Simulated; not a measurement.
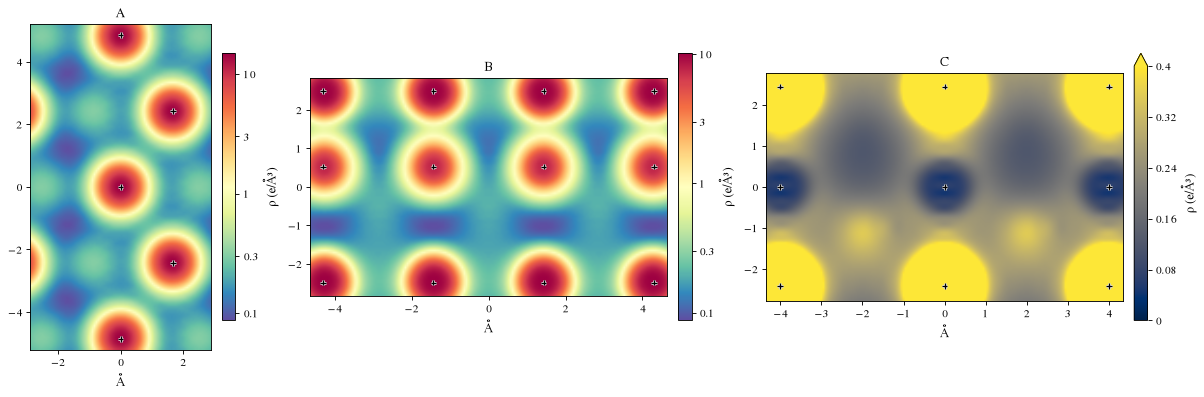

The valence pseudo-density of 3 systems, each on a plane through atoms (crosses mark nuclei in the plane).

Computed with an electronic-structure code, DFT r2SCAN, scalar-relativistic, plane waves, PAW.

System 1: Al3Ni2, the (010) plane of the conventional cell. Space group P-3m1; a cell that goes back to a database of computed crystals (as listed there, or changed since), not necessarily the ambient phase; computed without spin polarisation.

```xyz
5
Lattice="4.0067 0.0000 0.0000 -2.0034 3.4699 0.0000 0.0000 0.0000 4.8615" Properties=species:S:1:pos:R:3 pbc="T T T"
Al    0.0000    0.0000    0.0000
Al    0.0000    2.3133    3.1524
Al    2.0034    1.1566    1.7091
Ni    0.0000    2.3133    0.7108
Ni    2.0034    1.1566    4.1507
```

System 2: Au, the (100) plane of the conventional cell. Space group Cmcm; a cell that goes back to a database of computed crystals (as listed there, or changed since), not necessarily the ambient phase.

```
CELL_PARAMETERS angstrom
2.83986 0.00000 0.00000
0.00000 5.10141 0.00000
0.00000 0.00000 4.85684
ATOMIC_POSITIONS crystal
Au 0.00000 0.33585 0.75000
Au 0.50000 0.83585 0.75000
Au 0.00000 0.66415 0.25000
Au 0.50000 0.16415 0.25000
```

System 3: TiO, the (11̄0) plane of the conventional cell. Space group P-62m; a cell that goes back to a database of computed crystals (as listed there, or changed since), not necessarily the ambient phase; computed without spin polarisation.

### Which map belongs to which system?

Panel A is system 2, Au: the plane holds Au. Panel B is system 3, TiO: the plane holds Ti and O. Ti–O (1.96 Å): ρ at the midpoint is about 0.69 e/Å³. Panel C is system 1, Al3Ni2: the plane holds Al and Ni. Al–Ni (2.44 Å): ρ is about 0.37 e/Å³ halfway.

Time and hardware: 3 timed runs behind this (r2SCAN single point; inputs of 2 to 6 atoms) took 54 s to 3 min of wall time each, on one thread of Intel Xeon at 2.5 GHz (Skylake/Cascade Lake). Launch command: `dft run input.yaml --threads 1 --pin off --max-ram 2560MiB --backend cpu --events-out ev --progress --plain --runs-dir out`. The hosts were shared, so the times are rough. The program was a development build.
